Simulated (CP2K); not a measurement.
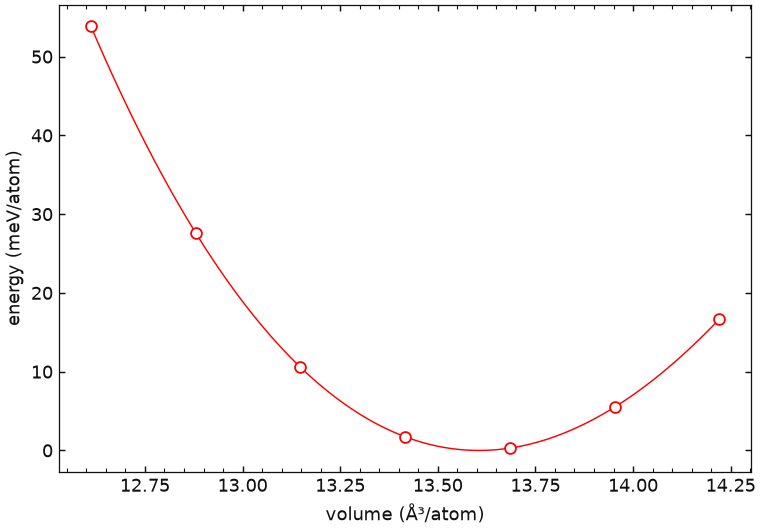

Plotted: energy against volume for Si₂Mo, space group I4/mmm (No. 139).

Structure:
```
Mo Si
1.0
     4.53529    0.00000    0.00000
     2.27744    3.92200    0.00000
    -3.40636   -1.96100    2.26274
Mo Si
1 2
Cartesian
  0.0000 0.0000 0.0000
  4.5441 2.6160 0.0000
  2.2686 1.3060 0.0000
```

Computed with CP2K 2026.2: DFT in Gaussian orbitals with a plane-wave density, no spin polarisation; energies at scaled volumes of the given cell, shape and fractions fixed, counted from the fit's minimum, third-order Birch-Murnaghan fit. Level: PBE.

- k mesh: 12×12×12
- occupations: Fermi–Dirac
- smearing width: 0.05 eV
- potentials: GTH PBE with UZH TZVP basis
- density cutoff: 6123 eV
- program settings: ngrids 5, basis sets Mo TZVP-MOLOPT-PBE-GTH-q14, basis sets Si TZVP-MOLOPT-PBE-GTH-q4, cutoff ry 450 Ry, rel cutoff ry 60 Ry

From this curve and the settings, what does the calculation give for the pressure at the same points?

The pressure falls from 18.60 GPa at volume 12.61 Å³/atom to −8.34 GPa at 14.22 Å³/atom, and changes sign near 13.61 Å³/atom.

| volume (Å³/atom) | pressure (GPa) |
| --- | --- |
| 12.61 | 18.60 |
| 12.88 | 12.83 |
| 13.15 | 7.65 |
| 13.42 | 2.99 |
| 13.68 | −1.20 |
| 13.95 | −4.96 |
| 14.22 | −8.34 |

Keep in mind: the atomic fractions, and in a volume scan the shape, are frozen while scaling, which makes layered, chain and framework solids too stiff.

Run time: the PBE equation of state behind this (3 atoms in its input) needed 24 min of wall time on one thread of Arm Neoverse V1. The host was shared, so the time is rough.
